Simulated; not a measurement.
System: W, space group Fm-3m (No. 225).

The given structure:
```yaml
crystal:
  lattice:
    - [0.00000, 1.99900, 1.99900]
    - [1.99900, 0.00000, 1.99900]
    - [1.99900, 1.99900, 0.00000]
  atoms:
    - { symbol: W, position: [0.00000, 0.00000, 0.00000] }
```

One of the inputs:
```
crystal:
  lattice:
    - [0.0, 2.0187890913, 2.0187890913]
    - [2.0187890913, 0.0, 2.0187890913]
    - [2.0187890913, 2.0187890913, 0.0]
  atoms:
    - { symbol: W, position: [0.0, 0.0, 0.0] }
basis:
  ecutwfc: 420
kpoints:
  mp_grid: { grid: [18, 18, 18] }
hamiltonian:
  xc: pbesol
scf:
  occupations: { method: gaussian, width: 0.1 }
output:
  forces: true
  stress: true
  eigenvalues: true
```

Launched with:
```bash
dft run input.yaml --threads 1 --pin off --max-ram 2560MiB --backend cpu --events-out ev --progress --plain --runs-dir out
```

How it was computed, with an electronic-structure code: third-order Birch-Murnaghan fit to density functional energies at scaled volumes of the given relaxed cell, shape and atoms relaxed at each volume (as far as symmetry leaves them free); energies count from the fitted minimum; plane waves with PAW datasets, Γ-centred k mesh. Level: PBEsol, no spin polarisation.

| setting | value |
| --- | --- |
| wave cutoff | 420 eV |
| k mesh | 18×18×18 |
| occupations | Gaussian |
| smearing width | 0.1 eV |

What does the calculation give for the energy above the minimum and pressure against volume? The volume takes the values 15.017, 15.497, 15.976, 16.455, 16.934 Å³/atom.

A third-order Birch–Murnaghan fit gives V0 = 15.97 Å³/atom, B0 = 300 GPa and B′ = 4.4. The energy above the minimum is 59.4 meV/atom at volume 15.017 Å³/atom and 49.1 meV/atom at 16.934 Å³/atom; the lowest computed point is at volume 15.976 Å³/atom (0.1 meV/atom). The pressure falls from 21.17 GPa at volume 15.017 Å³/atom to −15.57 GPa at 16.934 Å³/atom, and changes sign near 15.98 Å³/atom. The solid is metallic at every point.

```tsv
volume (Å³/atom)	energy above the minimum (meV/atom)	pressure (GPa)
15.017	59.4	21.17
15.497	13.8	9.72
15.976	0.1	0.00
16.455	13.0	-8.34
16.934	49.1	-15.57
```

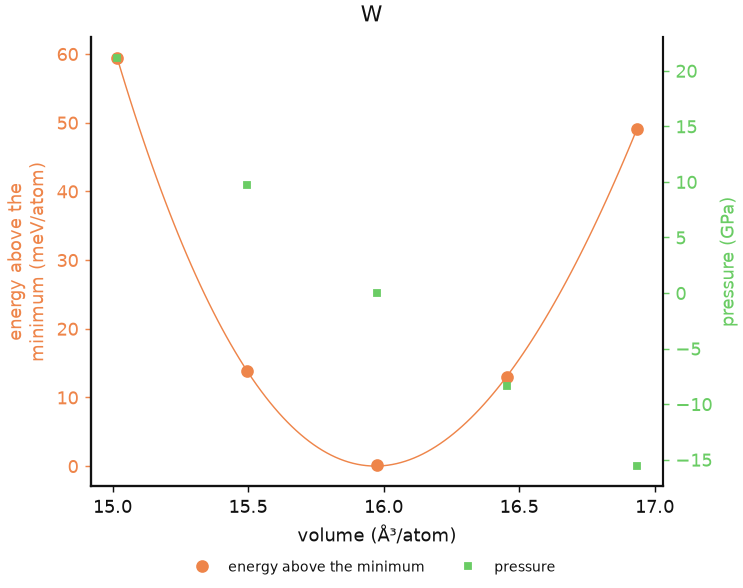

Wall-clock times, where recorded: PBEsol single point (4 runs), 1.4 to 1.7 s each on one thread of Intel Xeon Platinum 8488C (Sapphire Rapids); PBEsol cell relaxation, 9.3 s on one thread of Intel Xeon Platinum 8259CL (Skylake/Cascade Lake). This isn't a like-for-like benchmark. The hosts were shared with other jobs. The program was a development build.
